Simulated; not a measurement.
# EuGe3Rh: single-point calculation (part 1 of 2)

EuGe3Rh (I4mm, 25 atoms in the cell), computed with DFT PBE, scalar-relativistic, plane waves, PAW, spin-polarised.

The structure derives from a Materials Project entry. It belongs to a series of runs on one base structure; here: all 5 sites taken by Eu. Figures and captions count atoms from 1; the log counts them from 0 in places.

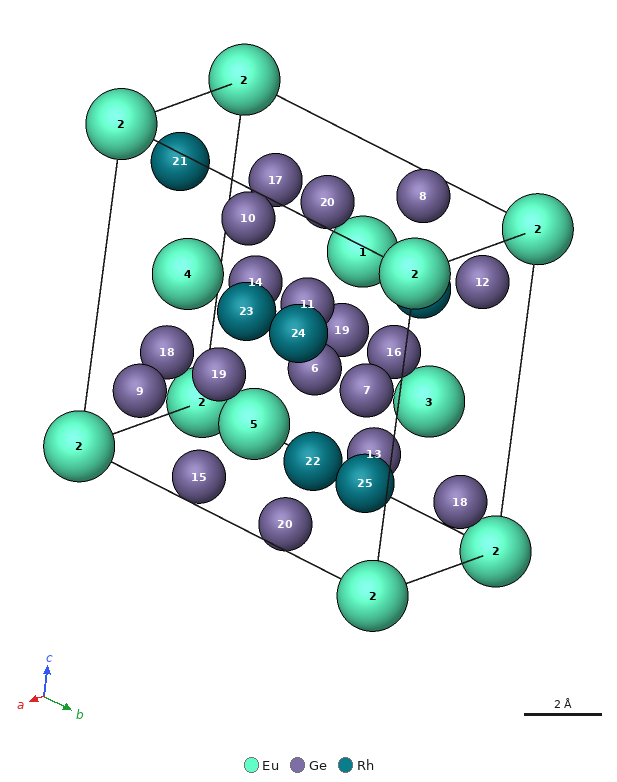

**Figure 1.** The input geometry (spheres-only view of the cell of the calculation, seen slightly off an axis; atoms are numbered from 1 in the order of the input). An atom can appear more than once, as a periodic image.

Summary

- outcome: converged
- space group (tolerance 0.01 Å): I4mm (107)
- electrons treated: 380
- free energy: −140287.8313 eV
- Fermi energy: 13.098 eV
- gap on the k-point mesh: none (metallic)
- net moment of the cell: 33.87 μB
- integrated absolute moment: 34.70 μB
- pressure: 0.02 GPa
- largest force (length of the vector): 0.014 eV/Å
- hardware: 8 threads of Arm Neoverse V2, 24 GiB of memory available, shared host
- wall time: 2.4 min (CPU time 18 min)
- peak memory: 6 GiB

Remarks

The electronic state found may not be the lowest one.

Input
```yaml
crystal:
  lattice:
    - [-2.2186174005, 6.6558522016, 5.0693548387]
    - [6.6558522016, 2.2186174005, -5.0693548387]
    - [-6.6558522016, -2.2186174005, -5.0693548387]
  atoms:
    - { symbol: Eu, position: [0.4, 0.5975762223, 0.7975762223], spin: 7.37 }
    - { symbol: Eu, position: [0.0, 0.9975762223, 0.9975762223], spin: 7.37 }
    - { symbol: Eu, position: [0.2, 0.7975762223, 0.3975762223], spin: 7.37 }
    - { symbol: Eu, position: [0.8, 0.1975762223, 0.5975762223], spin: 7.37 }
    - { symbol: Eu, position: [0.6, 0.3975762223, 0.1975762223], spin: 7.37 }
    - { symbol: Ge, position: [0.3, 0.4554953292, 0.3554953292] }
    - { symbol: Ge, position: [0.9, 0.8554953292, 0.5554953292] }
    - { symbol: Ge, position: [0.1, 0.6554953292, 0.9554953292] }
    - { symbol: Ge, position: [0.7, 0.0554953292, 0.1554953292] }
    - { symbol: Ge, position: [0.5, 0.2554953292, 0.7554953292] }
    - { symbol: Ge, position: [0.7, 0.5554953292, 0.6554953292] }
    - { symbol: Ge, position: [0.3, 0.9554953292, 0.8554953292] }
    - { symbol: Ge, position: [0.5, 0.7554953292, 0.2554953292] }
    - { symbol: Ge, position: [0.1, 0.1554953292, 0.4554953292] }
    - { symbol: Ge, position: [0.9, 0.3554953292, 0.0554953292] }
    - { symbol: Ge, position: [0.6, 0.8142060142, 0.6142060142] }
    - { symbol: Ge, position: [0.2, 0.2142060142, 0.8142060142] }
    - { symbol: Ge, position: [0.4, 0.0142060142, 0.2142060142] }
    - { symbol: Ge, position: [0.0, 0.4142060142, 0.4142060142] }
    - { symbol: Ge, position: [0.8, 0.6142060142, 0.0142060142] }
    - { symbol: Rh, position: [0.6, 0.0514270951, 0.8514270951] }
    - { symbol: Rh, position: [0.2, 0.4514270951, 0.0514270951] }
    - { symbol: Rh, position: [0.4, 0.2514270951, 0.4514270951] }
    - { symbol: Rh, position: [0.0, 0.6514270951, 0.6514270951] }
    - { symbol: Rh, position: [0.8, 0.8514270951, 0.2514270951] }
basis:
  ecutwfc: 420
kpoints:
  mp_grid: { grid: [4, 4, 4] }
hamiltonian:
  xc: pbe
scf:
  occupations: { method: gaussian, width: 0.05 }
  lower_state_search: "off"
output:
  forces: true
  stress: true
  eigenvalues: true
  populations: true
magnetization:
  spin_polarized: true
```

Launched with:
```bash
dft run input.yaml --threads 8 --pin off --max-ram 14336MiB --backend cpu --events-out ev --progress --plain --runs-dir out
```

Output
```
Eu: projections on atomic orbitals take those of the free atom [Kr 4d10] 4f7 5s2 5p6 5d0 6s2, of charge +0.00 (hamiltonian.pseudopotentials.projection_atoms); the dataset's partial waves leave at most 1.0e-3 of an orbital's norm unspanned inside its sphere
Engine: dft, aarch64-unknown-linux-gnu
Pseudopotentials: kind: paw
Pseudopotential: Eu, paw, valence charge 17, recommended cutoff 420 eV (normal), Eu.paw
Pseudopotential: Ge, paw, valence charge 14, recommended cutoff 420 eV (normal), Ge.paw
Pseudopotential: Rh, paw, valence charge 17, recommended cutoff 420 eV (normal), Rh.paw
Functional definition: PBE
  parameter kappa = 0.804
  parameter beta = 0.06672455060314922
  exchange = pbe_x(kappa = kappa, mu = beta*pi^2/3)
  correlation = pbe_c(beta = beta)
Crystal: 25 atoms, lattice volume = 499.054 Å³
Basis set: ecut = 420 eV, 9789 PW (Γ), exchange–correlation on 120×120×120 points (8 copies of the dense FFT grid, shifted against one another)
Bands: 251, of which v1, the nominal top of the filled ones, is band 190 counted from 1 (189 counted from 0)
Symmetry: 20 space group operations
Space group: I4mm (ITA 107), of the structure as read, at distance tolerance 7.9e-5 Å
Magnetic group: BNS 107.227 (UNI 887), of the structure as read, at distance tolerance 7.9e-5 Å
k-points: 14 of 64 (time reversal used)
Non-local potential: Eu, projectors of the file, l = 0: 3, l = 1: 2, l = 2: 2, l = 3: 3
Non-local potential: Ge, projectors of the file, l = 0: 2, l = 1: 2, l = 2: 3, l = 3: 1
Non-local potential: Rh, projectors of the file, l = 0: 3, l = 1: 2, l = 2: 2, l = 3: 1
PAW form: soft (Blöchl's): semilocal exchange-correlation on the pseudo side does not see the compensation charge
PAW one-centre angular grid: Eu, 590 points (default); XC on 64 Gauss nodes
PAW one-centre angular grid: Ge, 590 points (default); XC on 64 Gauss nodes
PAW one-centre angular grid: Rh, 590 points (default); XC on 64 Gauss nodes
Initial density: superposition of atomic densities (chi_scale 0.1, normalization cell)
Starting moments: Σ|m| = 36.85 μB on 5 of 25 sites
Initial wavefunctions: pseudopotential atomic-orbital guess
Functional: x = pbe(κ = 0.804, μ = 0.2195149727645171), c = pbe(β = 0.06672455060314922)
SCF iter   1: F=—  HF=-140279.016648 eV  |F-HF|=—  |Δ(HF+E_count)|=         —  Δρ=1.97e-1 (↑1.97e-1 ↓1.48e-1)  dr2=2.69e1  dr2_m=1.33e2  M=35.747 μB ∫|m|=37.517 μB  β_m=1.00  ethr=3.10e-3  ⟨swp⟩=5.9  Hψ=23658  notcnv=0  defer=26
preconditioner: auto → Kerker (q_TF=auto, 2.607 Å⁻¹)  [metal: Δε(μ)=0.012 eV  Ē_g=17.013 eV  σ=0.050 eV  W_gap=0.13  n_scr=140 (ndim 8)  ℏωp=30.2 eV  f_vac=0.000  D(μ)=10.22/eV (n_scr^D=54)]
spin=Collinear: Kerker preconditioning applied to the charge; magnetization (m = ρ↑ − ρ↓) channel mixes plain (no charge-response kernel on spin).
SCF iter   2: F=—  HF=-140247.682324 eV  |F-HF|=—  |Δ(HF+E_count)|=    3.13e1  Δρ=1.94e-2 (↑1.59e-2 ↓1.94e-2)  dr2=2.45e0  dr2_m=8.10e-1  M=33.874 μB ∫|m|=35.079 μB  β_m=0.30  ethr=3.10e-3  ⟨swp⟩=3.0  Hψ=16256  notcnv=0  defer=1047
SCF iter   3: F=—  HF=-140268.979760 eV  |F-HF|=—  |Δ(HF+E_count)|=    2.13e1  Δρ=2.71e-2 (↑2.71e-2 ↓1.09e-2)  dr2=3.39e0  dr2_m=1.11e0  M=34.603 μB ∫|m|=35.728 μB  β_m=1.00  ethr=6.45e-4  ⟨swp⟩=2.6  Hψ=10568  notcnv=0  defer=1055
SCF iter   4: F=—  HF=-140274.869384 eV  |F-HF|=—  |Δ(HF+E_count)|=    5.89e0  Δρ=3.07e-2 (↑3.07e-2 ↓6.10e-3)  dr2=6.14e0  dr2_m=1.12e0  M=32.375 μB ∫|m|=33.441 μB  β_m=0.30  ethr=6.45e-4  ⟨swp⟩=5.2  Hψ=14941  notcnv=0  defer=1057
SCF iter   5: F=—  HF=-140282.059767 eV  |F-HF|=—  |Δ(HF+E_count)|=    7.19e0  Δρ=8.12e-3 (↑8.12e-3 ↓2.81e-3)  dr2=2.58e-1  dr2_m=1.02e-1  M=34.136 μB ∫|m|=35.004 μB  β_m=1.00  ethr=6.45e-4  ⟨swp⟩=3.5  Hψ=11197  notcnv=0  defer=1053
SCF iter   6: F=—  HF=-140284.730191 eV  |F-HF|=—  |Δ(HF+E_count)|=    2.67e0  Δρ=4.54e-3 (↑4.54e-3 ↓1.95e-3)  dr2=1.07e-1  dr2_m=3.79e-2  M=33.727 μB ∫|m|=34.559 μB  β_m=0.30  ethr=6.80e-5  ⟨swp⟩=3.6  Hψ=12686  notcnv=0  defer=1052
SCF iter   7: F=—  HF=-140286.425737 eV  |F-HF|=—  |Δ(HF+E_count)|=    1.70e0  Δρ=8.65e-3 (↑8.65e-3 ↓1.29e-3)  dr2=3.34e-1  dr2_m=1.07e-1  M=33.530 μB ∫|m|=34.351 μB  β_m=0.30  ethr=2.81e-5  ⟨swp⟩=3.4  Hψ=12194  notcnv=0  defer=1050
SCF iter   8: F=—  HF=-140287.119301 eV  |F-HF|=—  |Δ(HF+E_count)|=   6.94e-1  Δρ=1.24e-3 (↑1.24e-3 ↓8.10e-4)  dr2=8.06e-3  dr2_m=2.59e-3  M=33.893 μB ∫|m|=34.738 μB  β_m=1.00  ethr=2.81e-5  ⟨swp⟩=3.0  Hψ=11933  notcnv=0  defer=1046
SCF iter   9: F=—  HF=-140287.492607 eV  |F-HF|=—  |Δ(HF+E_count)|=   3.73e-1  Δρ=1.86e-3 (↑1.86e-3 ↓5.26e-4)  dr2=2.40e-2  dr2_m=2.70e-3  M=33.944 μB ∫|m|=34.793 μB  β_m=1.00  ethr=2.12e-6  ⟨swp⟩=2.5  Hψ=14132  notcnv=0  defer=1046
SCF iter  10: F=—  HF=-140287.667692 eV  |F-HF|=—  |Δ(HF+E_count)|=   1.75e-1  Δρ=2.11e-3 (↑2.11e-3 ↓3.27e-4)  dr2=1.87e-2  dr2_m=6.40e-3  M=33.794 μB ∫|m|=34.635 μB  β_m=0.30  ethr=2.12e-6  ⟨swp⟩=3.0  Hψ=12176  notcnv=0  defer=1046
SCF iter  11: F=—  HF=-140287.747059 eV  |F-HF|=—  |Δ(HF+E_count)|=   7.94e-2  Δρ=4.83e-4 (↑4.83e-4 ↓2.09e-4)  dr2=1.81e-3  dr2_m=2.80e-4  M=33.892 μB ∫|m|=34.738 μB  β_m=1.00  ethr=2.12e-6  ⟨swp⟩=2.0  Hψ=11680  notcnv=0  defer=1046
SCF iter  12: F=—  HF=-140287.790159 eV  |F-HF|=—  |Δ(HF+E_count)|=   4.31e-2  Δρ=3.88e-4 (↑3.88e-4 ↓1.55e-4)  dr2=1.54e-3  dr2_m=9.95e-5  M=33.892 μB ∫|m|=34.738 μB  β_m=1.00  ethr=4.76e-7  ⟨swp⟩=2.2  Hψ=10248  notcnv=0  defer=1046
SCF iter  13: F=—  HF=-140287.811584 eV  |F-HF|=—  |Δ(HF+E_count)|=   2.14e-2  Δρ=2.84e-4 (↑2.84e-4 ↓1.01e-4)  dr2=1.85e-4  dr2_m=1.63e-4  M=33.863 μB ∫|m|=34.708 μB  β_m=0.30  ethr=4.06e-7  ⟨swp⟩=2.4  Hψ=11712  notcnv=0  defer=1047
SCF iter  14: F=—  HF=-140287.821115 eV  |F-HF|=—  |Δ(HF+E_count)|=   9.53e-3  Δρ=6.98e-4 (↑6.98e-4 ↓8.38e-5)  dr2=2.28e-3  dr2_m=6.44e-4  M=33.844 μB ∫|m|=34.686 μB  β_m=0.30  ethr=4.88e-8  ⟨swp⟩=2.5  Hψ=11479  notcnv=0  defer=1047
Mixer restart at iter 14: flushing history
spin-set hold released at iteration 14 (settled: charge residual and site-moment steps within their bounds): the magnetisation degrees of freedom join the quasi-Newton model from the next iteration; the mixer history was flushed
SCF iter  15: F=—  HF=-140287.826107 eV  |F-HF|=—  |Δ(HF+E_count)|=   4.99e-3  Δρ=9.04e-4 (↑9.04e-4 ↓1.27e-4)  dr2=5.03e-3  dr2_m=8.31e-4  M=33.909 μB ∫|m|=34.753 μB  β_m=0.65  ethr=4.88e-8  ⟨swp⟩=2.1  Hψ=11395  notcnv=0  defer=1047
SCF iter  16: F=—  HF=-140287.835784 eV  |F-HF|=—  |Δ(HF+E_count)|=   9.68e-3  Δρ=4.07e-3 (↑4.07e-3 ↓3.56e-4)  dr2=8.76e-2  dr2_m=1.96e-2  M=33.716 μB ∫|m|=34.541 μB  β_m=0.29  ethr=4.88e-8  ⟨swp⟩=3.6  Hψ=14109  notcnv=0  defer=1049  recentre
SCF iter  17: F=—  HF=-140287.829966 eV  |F-HF|=—  |Δ(HF+E_count)|=   5.82e-3  Δρ=2.06e-4 (↑2.06e-4 ↓6.21e-5)  dr2=1.33e-4  dr2_m=7.83e-5  M=33.864 μB ∫|m|=34.706 μB  β_m=0.55  ethr=4.88e-8  ⟨swp⟩=3.4  Hψ=12600  notcnv=0  defer=1047
SCF iter  18: F=—  HF=-140287.830657 eV  |F-HF|=—  |Δ(HF+E_count)|=   6.91e-4  Δρ=1.06e-4 (↑1.06e-4 ↓2.51e-5)  dr2=3.86e-5  dr2_m=1.88e-5  M=33.867 μB ∫|m|=34.709 μB  β_m=0.77  ethr=3.50e-8  ⟨swp⟩=2.2  Hψ=9353  notcnv=0  defer=1049
SCF iter  19: F=—  HF=-140287.831300 eV  |F-HF|=—  |Δ(HF+E_count)|=   6.42e-4  Δρ=9.03e-6 (↑9.03e-6 ↓7.25e-6)  dr2=1.86e-6  dr2_m=3.16e-8  M=33.870 μB ∫|m|=34.712 μB  β_m=0.61  ethr=1.02e-8  ⟨swp⟩=2.0  Hψ=8143  notcnv=0  defer=1049
SCF iter  20: F=-140287.831300 eV  HF=-140287.831300 eV  |F-HF|=2.67e-8  |Δ(HF+E_count)|=   1.97e-7  Δρ=1.92e-6 (↑1.92e-6 ↓1.22e-6)  dr2=3.12e-8  dr2_m=6.12e-9  M=33.870 μB ∫|m|=34.712 μB  ethr=2.63e-11  ⟨swp⟩=11.1  Hψ=40801  notcnv=0
SCF 1 converged in 20 iterations: F = -140287.831300 eV  dr2 = 3.12e-8
  greatest PAW one-centre occupation: 1.000 electrons in one spin orbital (limit 2), on the Rh atom at site 24 (counted from 0), in its partial waves of l = 0
```

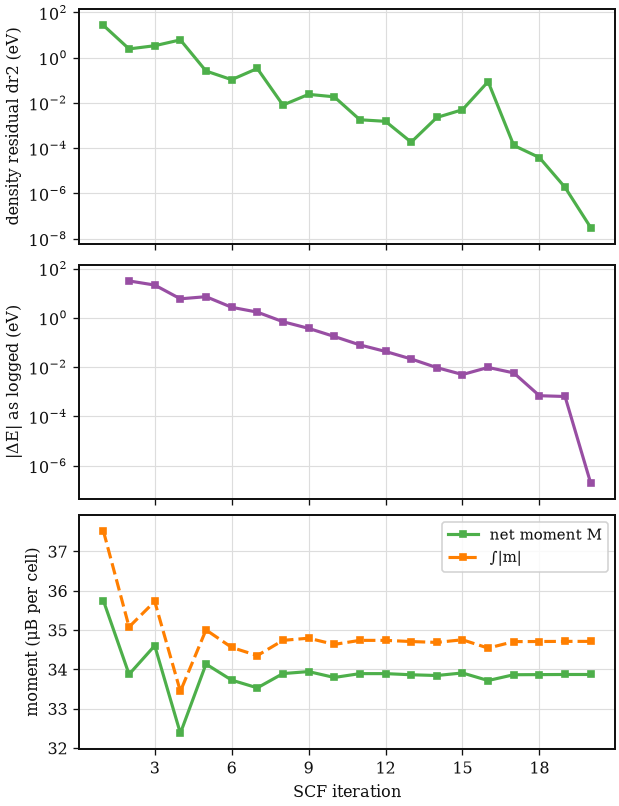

**Figure 2.** Convergence of the self-consistent field: density residual dr2, size of the energy change and magnetic moment against the SCF iteration. The residual falls unevenly and jumps up by a factor of two or more 5 times on the way down. The net moment goes from 35.7 to 33.9 μB per cell.

```
SCF converged after 20 iterations
Magnetization: 33.8699 μB (206.9349 up, 173.0651 down)
Absolute magnetization: 34.7049 μB (∫|ρ↑−ρ↓|, with the PAW one-centre terms)
Spin contamination: 0.5573 ħ² per cell (⟨S²⟩ above its minimum at these occupations)
Per-site moments (μB) at R_I (Å): [(6.697273269400027, 1.340402962568313), (6.6972732694000285, 1.3404029625683125), (6.697273269400026, 1.3404029625683125), (6.697273269400028, 1.3404029625683125), (6.697273269400028, 1.3404029625683125), (-0.011483165822868943, 1.0134023047552296), (-0.011483165822869693, 1.0134023047552294), (-0.01148316582286901, 1.0134023047552296), (-0.011483165822869141, 1.0134023047552292), (-0.011483165822868718, 1.0134023047552294), (-0.011483165822869101, 1.0134023047552296), (-0.011483165822870038, 1.0134023047552296), (-0.011483165822870166, 1.0134023047552294), (-0.011483165822870092, 1.0134023047552294), (-0.01148316582286934, 1.0134023047552294), (-0.006350187543434069, 0.9921102132991987), (-0.006350187543434396, 0.9921102132991985), (-0.006350187543434489, 0.9921102132991988), (-0.006350187543434373, 0.9921102132991988), (-0.0063501875434342206, 0.992110213299199), (-0.027631831380644605, 0.9921102132991987), (-0.02763183138064489, 0.9921102132991985), (-0.02763183138064482, 0.9921102132991988), (-0.027631831380644678, 0.9921102132991988), (-0.027631831380644744, 0.992110213299199)]
Free energy (F): -140287.831300 eV
Harris-Foulkes:  -140287.831300 eV  (|F-HF|=2.67e-8)
Internal energy: -140287.813946 eV  (E = F + TS)
E sigma→0 (E₀):  -140287.822623 eV
Entropy (-TS):   -0.017354 eV (-0.694 meV/atom)
Fermi energy:    13.097592 eV
--- Per-component energies (eV) ---
  E_band       = -2296.268389
  E_kinetic    = 6324.862195
  E_local      = -52445.054498  (includes V_loc(G=0)·N_el)
  E_nonlocal   = 10366.331128
  E_hartree    = 21984.073065
  E_xc         = -3149.827459
  E_vxc        = -3403.377836  (∫ρ·V_xc dr)
  E_paw        = -80139.986171  (= ΣΔE_a)
  E_vpaw       = -7107.202192  (= ΣTr[D̂ρ^β])
  E_aug_tail   = 0.009571  (compensation charges beyond the density's cutoff)
  E_ewald      = -43228.221776
  E_smearing   = -0.017354  (= −TS)
  E_closure    = 0.000000  (closes the sum)
  Σ components = -140287.831300   (vs F -140287.831300, Δ=0.00e0)
--- Forces (eV/Å), atoms counted from 1 ---
  atom   1  Eu     0.00000000    -0.00000000    -0.01429485
  atom   2  Eu    -0.00000000     0.00000000    -0.01429485
  atom   3  Eu    -0.00000000    -0.00000000    -0.01429485
  atom   4  Eu     0.00000000     0.00000000    -0.01429485
  atom   5  Eu    -0.00000000     0.00000000    -0.01429485
  atom   6  Ge     0.00000000    -0.00000000     0.01132022
  atom   7  Ge     0.00000000    -0.00000000     0.01132022
  atom   8  Ge     0.00000000    -0.00000000     0.01132022
  atom   9  Ge     0.00000000     0.00000000     0.01132022
  atom  10  Ge     0.00000000    -0.00000000     0.01132022
  atom  11  Ge    -0.00000000     0.00000000     0.01132022
  atom  12  Ge    -0.00000000     0.00000000     0.01132022
  atom  13  Ge     0.00000000    -0.00000000     0.01132022
  atom  14  Ge    -0.00000000    -0.00000000     0.01132022
  atom  15  Ge    -0.00000000     0.00000000     0.01132022
  atom  16  Ge    -0.00000000     0.00000000    -0.01283420
  atom  17  Ge     0.00000000    -0.00000000    -0.01283420
  atom  18  Ge     0.00000000    -0.00000000    -0.01283420
  atom  19  Ge    -0.00000000    -0.00000000    -0.01283420
  atom  20  Ge    -0.00000000     0.00000000    -0.01283420
  atom  21  Rh    -0.00000000    -0.00000000     0.00449094
  atom  22  Rh    -0.00000000    -0.00000000     0.00449094
  atom  23  Rh     0.00000000     0.00000000     0.00449094
  atom  24  Rh     0.00000000    -0.00000000     0.00449094
  atom  25  Rh    -0.00000000    -0.00000000     0.00449094
  max |Σ_I F_I| component: 1.17e-5 eV/Å
--- Stress (GPa, compression-positive) ---
        0.087892      -0.000000       0.000000
        0.000000       0.087892       0.000000
        0.000000      -0.000000      -0.116881
  P = ⅓ Tr σ = 0.0196 GPa (0.196 kbar)
--- Band table (eV; the first three rows and the last of 28) ---
```
